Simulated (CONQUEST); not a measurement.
**CdSe: 7 runs along one coordinate**

System: CdSe (P6₃mc, 8 atoms in the cell).
Method: Kohn-Sham DFT of a periodic cell, PBEsol, PseudoDojo NC PBEsol, no spin polarisation (CONQUEST 1.3).

The 7 runs differ only in the geometry, by an even scaling of the cell at fixed fractional positions. The structure derives from an entry of the Crystallography Open Database.

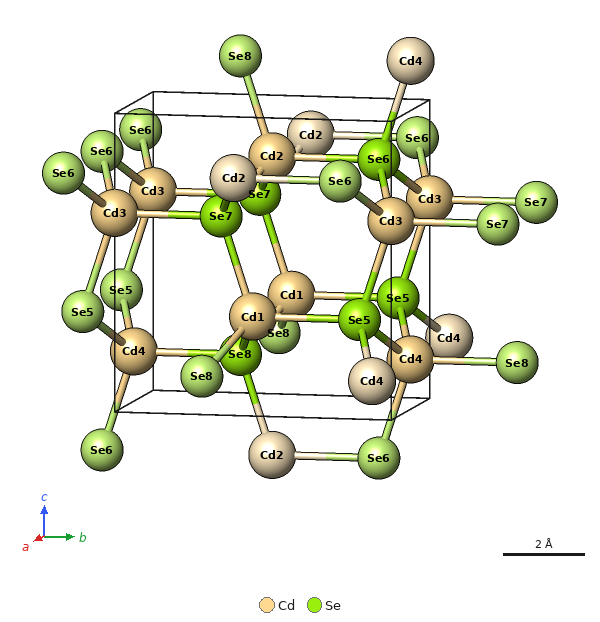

Figure 1. The structure of run 4 (ball-and-stick view of the cell of the calculation, seen slightly off an axis; neighbours outside the cell are drawn fainter; atoms are numbered from 1 in the order of the input). An atom can appear more than once, as a periodic image.

## Input of run 4
```
IO.Title CdSe
IO.Coordinates coords.dat
IO.FractionalAtomicCoords T
IO.Iprint 2
IO.Iprint_init 1
General.NumberOfSpecies 2
General.PseudopotentialType hamann
AtomMove.TypeOfRun static
AtomMove.FullStress T
Grid.PointsAlongX 48
Grid.PointsAlongY 72
Grid.PointsAlongZ 72
DM.SolutionMethod diagon
Diag.MPMesh T
Diag.GammaCentred T
Diag.MPMeshX 6
Diag.MPMeshY 4
Diag.MPMeshZ 4
Diag.kT 0.00183747
minE.SCTolerance 1e-6
SC.MaxIters 100
IO.AtomChargeOutput T
%block ChemicalSpeciesLabel
1 112.410 Cd
2 78.960 Se
%endblock
```

Command:
```bash
OMP_NUM_THREADS=1 Conquest
```

Lattice vectors (Å) and fractional positions of run 4:
```
   4.300000    0.000000    0.000000
   0.000000    7.020000    0.000000
   0.000000    0.000000    7.447818
Cd  0.000000  0.500000  0.333333
Cd  0.500000  0.500000  0.833333
Cd  0.000000  0.000000  0.666667
Cd  0.500000  0.000000  0.166667
Se  0.000000  0.885000  0.333333
Se  0.500000  0.885000  0.833333
Se  0.000000  0.385000  0.666667
Se  0.500000  0.385000  0.166667
```

Run 5 has the same physical settings and fractional positions; its lattice vectors (Å) are:
```
   4.328478    0.000000    0.000000
   0.000000    7.066491    0.000000
   0.000000    0.000000    7.497143
```

## Results, with one run withheld

| run | volume per atom (Å³) | free energy per atom, from the lowest run given (meV) | pressure (GPa) | gap on the mesh (eV) |
| --- | --- | --- | --- | --- |
| 1 | 26.416 | 29.51 | 4.91 | 0.95 |
| 2 | 26.978 | 14.93 | 3.43 | 0.89 |
| 3 | 27.540 | 5.27 | 2.09 | 0.83 |
| 4 | 28.102 | 0.00 | 0.92 | 0.77 |
| 5 | 28.665 | ? | ? | ? |
| 6 | 29.227 | 0.83 | −1.06 | 0.67 |
| 7 | 29.789 | 5.97 | −1.87 | 0.62 |

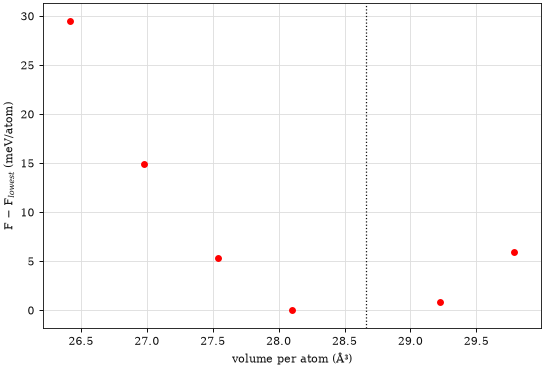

Figure 2. Free energy per atom of the runs given; the dotted line marks run 5.

Fit the runs given and predict run 5.

A cubic polynomial in V^(−2/3) (the Birch–Murnaghan form), fitted to the 6 runs given, misses them by at most 0.03 meV per atom. With x = V^(−2/3) − 0.10854 Å⁻², it reads F = 0.92712 + 2872 x + 9.1518e+05 x² + 4.8012e+06 x³ (meV per atom). At run 5 it gives −1.31 meV per atom, and the run itself gives −1.32. The slope of the fit gives a pressure −dF/dV of −0.13 GPa there, and the run prints −0.16 GPa. The fit has its minimum at 28.591 Å³ per atom, where V d²F/dV² gives 50.8 GPa. Cell shape and fractional positions are held, so this is the stiffness under even scaling; the relaxed bulk modulus wasn't computed. The gap on the mesh goes, without turning, from 0.95 eV in run 1 to 0.62 eV in run 7; run 5 has 0.72 eV. These are gaps of this functional on this mesh, which can miss the band edges; they aren't the measured gap.

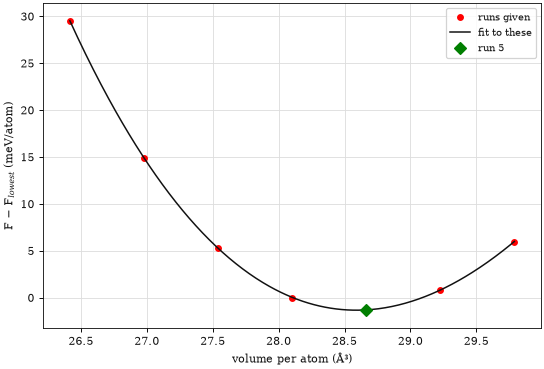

Figure 3. The fit and the withheld run.

## Some lines of the output (run 5)
```
[...]
          DFT Total Energy                 :     -1185.281195324531382 Ha
          Free Energy (E-TS)               :     -1185.346776802018667 Ha
          DFT Total Energy                 :     -1185.341401228990890 Ha
          Free Energy (E-TS)               :     -1185.344099352322928 Ha
          DFT Total Energy                 :     -1185.343631227756305 Ha
          Free Energy (E-TS)               :     -1185.343687402965088 Ha
          DFT Total Energy                 :     -1185.343683862656690 Ha
          Free Energy (E-TS)               :     -1185.343685302171934 Ha
          DFT Total Energy                 :     -1185.343684334556201 Ha
          Free Energy (E-TS)               :     -1185.343685107160582 Ha
          DFT Total Energy                 :     -1185.343684314891107 Ha
      | Free Energy as E-TS      =     -1185.343685107160582 Ha
      |* DFT total energy        =     -1185.343684314891107 Ha
    force: Average pressure:     -0.15908727 GPa
```

Notes: With a small basis of atomic orbitals these values can differ much from converged plane-wave results.

Run times: 7 timed runs behind this (PBEsol equation of state) needed 2.5 to 3 min of wall time each (median 2.7 min), on one thread of Intel Xeon at 2.5 GHz (Skylake/Cascade Lake). The hosts were shared with other jobs, which can slow a run.
